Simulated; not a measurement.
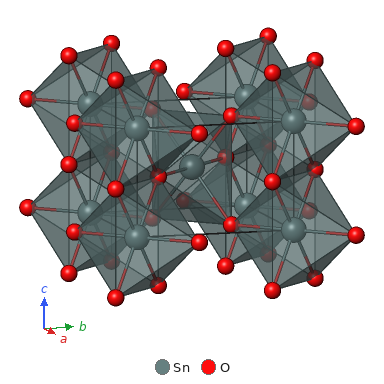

System: SnO₂, space group P4_2/mnm (No. 136). The picture shows the conventional cell.

Structure:
```
CELL_PARAMETERS angstrom
4.76912 0.00000 0.00000
0.00000 4.76912 0.00000
0.00000 0.00000 3.21198
ATOMIC_POSITIONS crystal
Sn 0.50000 0.50000 0.50000
Sn 0.00000 0.00000 0.00000
O 0.19372 0.80628 0.50000
O 0.80628 0.19372 0.50000
O 0.30628 0.30628 0.00000
O 0.69372 0.69372 0.00000
```

Method: perturbation theory at the zone centre of a relaxed insulator, optical modes (intensities summed over a level), dielectric tensors and Born charges, a negative frequency is imaginary, spin-unpolarised plane waves. Level: PBEsol.

periodic directions 3; potentials PAW; wave cutoff 420 eV; k mesh 4×4×6.

Predict the infrared spectrum of the zone-centre phonons.

The strongest infrared line is at 575.7 cm⁻¹, followed by 447.8 (84 % of it), 219.8 (44 % of it) and 271.5 (11 % of it).

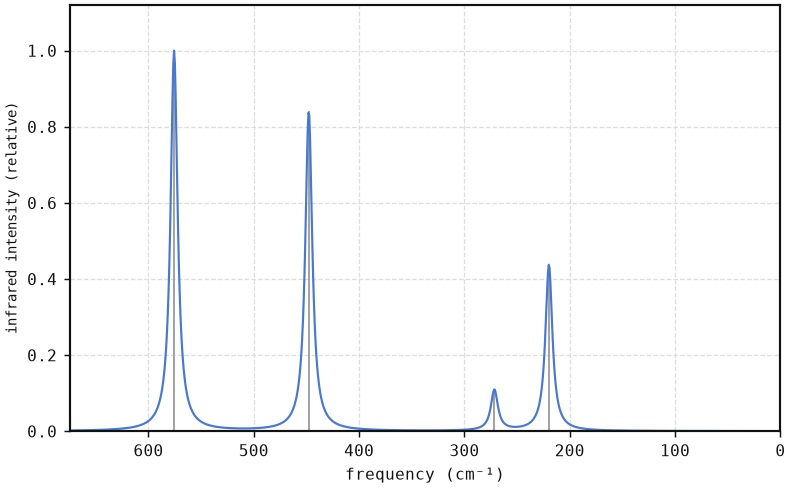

Lines are broadened by Lorentzians of 8 cm⁻¹ full width; the spectrum is scaled to its strongest line. These are zero-field (TO) frequencies; inactive modes don't show.

Limits of the calculation: response not fully shown to be converged on the k mesh.

Time and hardware: the PBEsol phonon run behind this took 50 s of wall time on 4 threads of Arm Neoverse V1, with a peak memory of 0.87 GiB. Command: `dft run input.yaml --threads 4 --pin off --max-ram 6451MiB --backend cpu --events-out ev --progress --plain --runs-dir out`. The host was shared, and the program was a development build.
